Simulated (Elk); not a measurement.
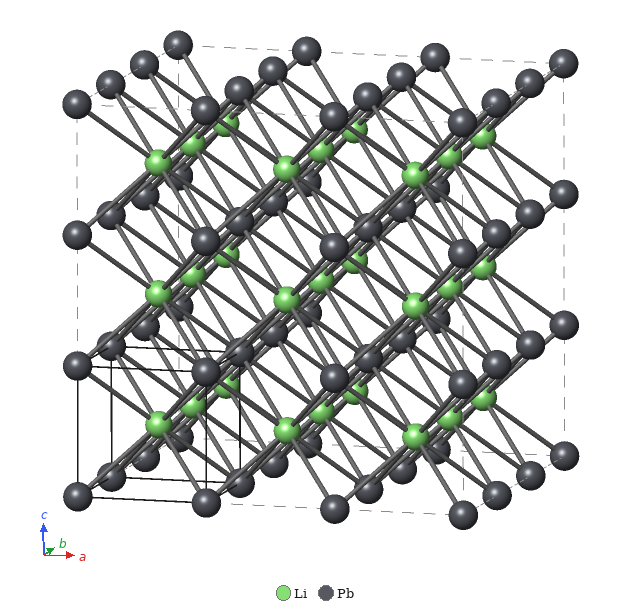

Ball-and-stick drawing of the structure, looking slightly off an axis. The structure is repeated 3×3×3 times; solid lines mark one unit cell. Cell: a = 3.542 Å, b = 3.542 Å, c = 3.542 Å, α = 90.50°, β = 90.50°, γ = 89.50°.

- Chemical formula LiPb.
- Strictly the space group is R-3m (No. 166, within 0.01 Å). It is a distorted form of a primitive cubic structure, space group Pm-3m (No. 221) within 0.25 Å: caesium chloride (CsCl, B2) type.
- There are 2 atoms in the cell: 1 Li, 1 Pb.
- Li bonds to eight Pb in a cubic arrangement at about 3.1 Å. About every Pb there are eight Li in a cubic arrangement at about 3.1 Å.
- The bonds build a three-dimensional framework.

It derives from a structure as deposited in the Crystallography Open Database. Earlier steps of the study may have refined or changed the cell and positions. Elk was used for an electronic-structure calculation on it.

Run time: the Elk run behind this (2 atoms in its input) took 53 s of wall time on one thread (processor not recorded).
